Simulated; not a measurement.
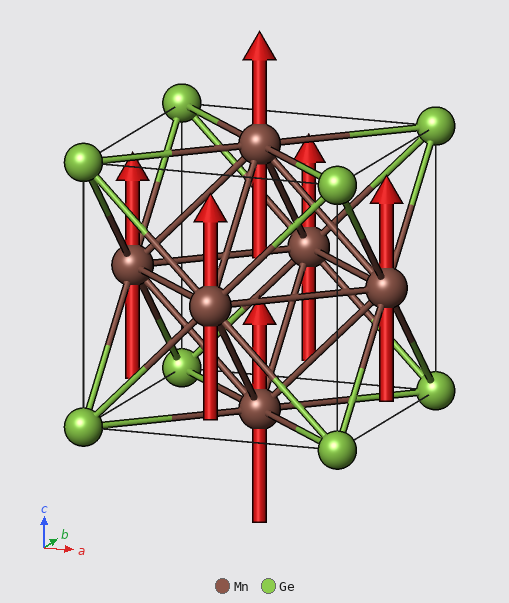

This ball-and-stick model is shown slightly off an axis. Atoms at the boundary of the simulation cell (the box) are drawn once for each face, edge or corner they touch. Arrows are the site magnetic moments above 0.25 μB; longer means larger, and red and blue are up and down (without spin-orbit coupling the axis itself is arbitrary).

This is the state reached for Mn₃Ge. Run with an electronic-structure code, DFT PBE, scalar-relativistic, plane waves, PAW and these settings: plane-wave cutoff 420 eV, a 12×12×12 mesh of k-points, Gaussian smearing of 0.1 eV, collinear spins.

**Characterise the magnetic order.**

Ferromagnetic (within this cell). Site moments: 3 Mn +1.6 μB. The net spin moment of the whole cell is 4.7 μB.

The starting point was a structure based on an entry of the Crystallography Open Database. The cell was then strained or its atoms displaced on purpose. It was run through an electronic-structure code as a DFT input.

At this level of theory the cell isn't at rest (compressed, at 33 GPa), so its distances can differ from those at equilibrium, the more so the softer the solid, and its magnetic state may change on relaxation.

The PBE single point behind this (4 atoms in its input) took 23 s of wall time on one thread of Arm Neoverse V2. Launch command: `dft run input.yaml --threads 1 --pin off --max-ram 2560MiB --backend cpu --events-out ev --progress --plain --runs-dir out`. The host was shared, so the time is rough. The program was a development build.
